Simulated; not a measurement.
A series of calculations on Zr8NO15

**1. Relaxation**

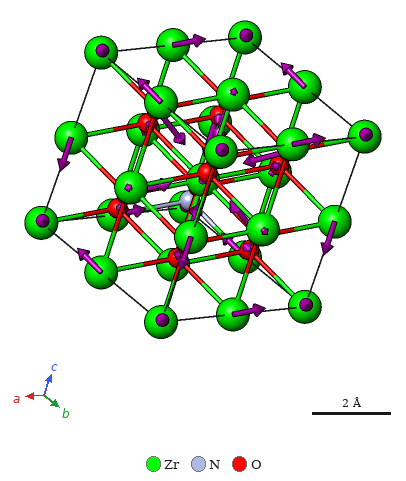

A relaxation of a defect cell of composition Zr₈NO₁₅. The starting structure is drawn; purple arrows show the displacements, magnified 50 times.

Style: ball-and-stick. Shown: the cell of the calculation, from a free direction.

Computed with an electronic-structure code, DFT, PBE, plane-wave PAW, default files, scalar-relativistic. (plane-wave cutoff 420 eV; k-point mesh 3 × 3 × 3; occupations fermi dirac; smearing width 0.01 eV; collinear spin; atoms relaxed in a fixed cell; force threshold 0.03 eV/Å; at most 40 steps)

Atoms of which element are displaced furthest, and by how much?

Answer. Oxygen: up to 0.029 Å, against 0.019 Å for zirconium.

What did the optimiser do to the structure, and how much energy did it gain?

Answer. After 3 accepted moves (4 points after the start) the energy has fallen by 62.8 meV per cell of the calculation. The largest force component goes from 0.41 to 0.023 eV/Å. The line search rejected the trial step at point 3 of the run, counted from 0. The largest moves, 0.029 Å, are those of O atoms. By element the largest moves are O 0.029 Å, Zr 0.019 Å. N stays in place. The cell doesn't change. Near-neighbour distances that change, for instance: O–Zr 2.195 → 2.215 Å, N–Zr 2.195 → 2.176 Å, O–Zr 2.195 → 2.180 Å. Among the angles between lasting bonds that change: Zr–O–Zr 109.5° → 107.3°. The program noted that the starting moments weren't kept. The run took 3.5 min on 1 thread of Arm Neoverse V1, on a shared host, peak memory 0.81 GiB.

Limits of the set-up: the periodic images lie only 7.2 Å apart, so the values are limited by the cell's size.

**2. Relaxation**

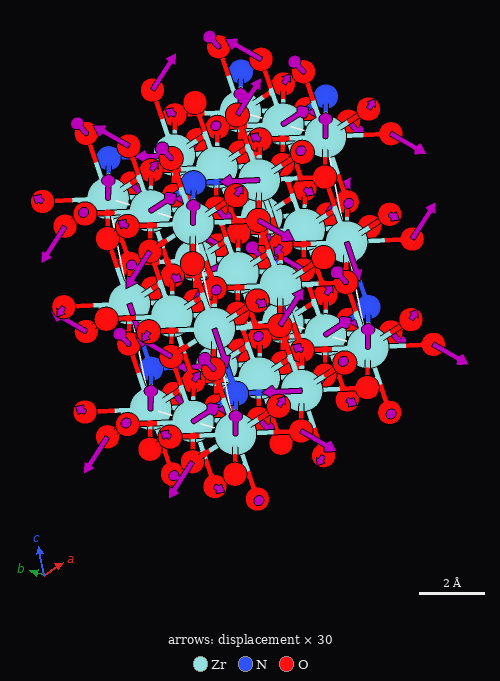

This is a relaxation of a defect cell of composition Zr8NO15 (cell charge −1). The starting structure is drawn; purple arrows show the displacements, magnified 30 times.

A ball-and-stick model of the cell of the calculation, seen slightly off an axis.

The calculation used an electronic-structure code, DFT, PBE, plane-wave PAW, default files, scalar-relativistic. (plane-wave cutoff 420 eV; k-point mesh 3 × 3 × 3; occupations fermi dirac; smearing width 0.01 eV; no spin polarisation; atoms relaxed in a fixed cell; force threshold 0.03 eV/Å; at most 40 steps)

**What happened in the run?**

The largest moves, 0.048 Å, are those of O atoms. Largest moves by element: O 0.048 Å, Zr 0.045 Å. N stays in place. The cell doesn't change. Some distances before and after: O–Zr 2.195 → 2.241 Å, N–Zr 2.195 → 2.150 Å, O–Zr 2.195 → 2.167 Å, O–Zr 2.195 → 2.219 Å. Bond angles that change, for instance: Zr–O–Zr 109.5° → 105.2°. After 2 accepted moves (3 points after the start) the energy has fallen by 0.338 eV per cell of the calculation. Largest force component: 1.1 eV/Å at the start, 0.028 eV/Å at the end. 1 step only repeated the SCF at the same geometry.

Limits of the set-up: the periodic images lie only 7.2 Å apart, so the values are limited by the cell's size; the cell is charged, on a uniform background, and energies carry no finite-size correction.

**3. Defect**

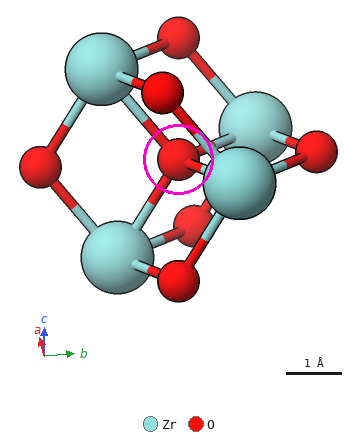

Perfect ZrO2. The picture is a ball-and-stick view of the atoms within 3.3 Å of one point, seen from a free direction.

Level of theory: DFT, PBE, plane-wave PAW, default files, scalar-relativistic. Settings: plane-wave cutoff 420 eV; k-point mesh 3 × 3 × 3; occupations fermi dirac; smearing width 0.01 eV; no spin polarisation. A uniform background neutralises the charged cell. The axes drawn are those of the host's conventional cell.

An oxygen atom is replaced by nitrogen at the ringed place, in charge state −1. The supercell has 24 sites, and the atoms are relaxed at the host's cell.

**How do the neighbours respond?**

In the host the O atom has 4 Zr at 2.20 Å, 6 O at 2.54 Å; the N atom ends with 4 Zr at 2.15 Å. Of the host's atoms, an oxygen atom moves furthest from its site, by 0.05 Å. Relaxing the atoms from the host's sites lowers the energy by 0.34 eV.

The relaxed defect, seen from the same direction:

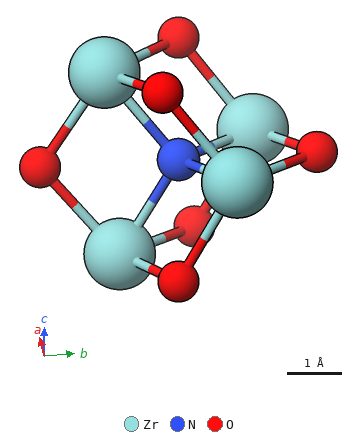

Limits of the set-up: the periodic images lie only 7.2 Å apart, so the values are limited by the cell's size; the cell is charged, on a uniform background, and energies carry no finite-size correction.
